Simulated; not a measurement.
This input was run:

```
crystal:
  lattice:
    - [5.3996121304, 0.0, 0.0]
    - [0.0, 7.4299735596, 0.0]
    - [0.0, 0.0, 26.3598956292]
  atoms:
    - { symbol: In, position: [0.6975979384, 0.0, 0.2845231296] }
    - { symbol: P, position: [0.7274002311, 0.5, 0.290877829] }
    - { symbol: P, position: [0.7433393249, 0.2767591274, 0.3464244054] }
    - { symbol: P, position: [0.7433393249, 0.7232408726, 0.3464244054] }
    - { symbol: P, position: [0.1500913464, 0.7232408726, 0.3570699973] }
    - { symbol: P, position: [0.1500913464, 0.2767591274, 0.3570699973] }
    - { symbol: P, position: [0.1660304402, 0.5, 0.4126165737] }
    - { symbol: In, position: [0.1958327329, 0.0, 0.4189712731] }
    - { symbol: In, position: [0.6443132741, 0.5, 0.4327759282] }
    - { symbol: P, position: [0.6741155668, 0.0, 0.4391306277] }
    - { symbol: P, position: [0.6900546606, 0.7767591274, 0.4946772041] }
    - { symbol: P, position: [0.6900546606, 0.2232408726, 0.4946772041] }
    - { symbol: P, position: [0.0968066821, 0.2232408726, 0.5053227959] }
    - { symbol: P, position: [0.0968066821, 0.7767591274, 0.5053227959] }
    - { symbol: P, position: [0.1127457759, 0.0, 0.5608693723] }
    - { symbol: In, position: [0.1425480686, 0.5, 0.5672240718] }
    - { symbol: In, position: [0.5910286098, 0.0, 0.5810287269] }
    - { symbol: P, position: [0.6208309025, 0.5, 0.5873834263] }
    - { symbol: P, position: [0.6367699963, 0.2767591274, 0.6429300027] }
    - { symbol: P, position: [0.6367699963, 0.7232408726, 0.6429300027] }
    - { symbol: P, position: [0.0435220178, 0.7232408726, 0.6535755946] }
    - { symbol: P, position: [0.0435220178, 0.2767591274, 0.6535755946] }
    - { symbol: P, position: [0.0594611116, 0.5, 0.709122171] }
    - { symbol: In, position: [0.0892634043, 0.0, 0.7154768704] }
basis:
  ecutwfc: 420
kpoints:
  mp_grid: { grid: [7, 5, 1] }
hamiltonian:
  xc: pbesol
scf:
  occupations: { method: gaussian, width: 0.1 }
output:
  forces: true
  stress: true
  eigenvalues: true
  write_density: true
  write_potential: true
  elf: true
  volumetric_format: npy
efield:
  axis: 3
  dipole_correction: true
  ramp_width: 0.04
```

Run as:
```bash
dft run input.yaml --threads 2 --pin off --max-ram 5120MiB --backend cpu --events-out ev --progress --plain --runs-dir out
```

What does the potential across the slab give for the work function?

The work function is 4.73 eV, the same on both faces. The two vacuum levels agree, so the slab has no net dipole along its normal. The outermost atoms are 11.4 Å apart, which leaves 15.0 Å of vacuum in a cell 26.4 Å high.

The atoms aren't at rest in this cell (largest force 0.7 eV/Å), so the relaxed material can differ.

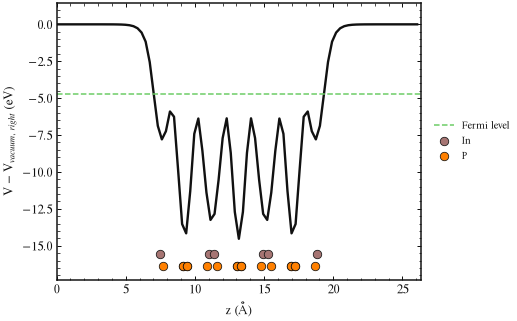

Plane-averaged electrostatic potential energy of an electron across the slab; circles at the bottom mark the heights of the atoms.

The PBEsol single point behind this (24 atoms in its input) took 2 min (wall time) on 2 threads of Intel Xeon Platinum 8259CL (Skylake/Cascade Lake), with a peak memory of 2.2 GiB. The host was shared with other jobs. The program was a development build.
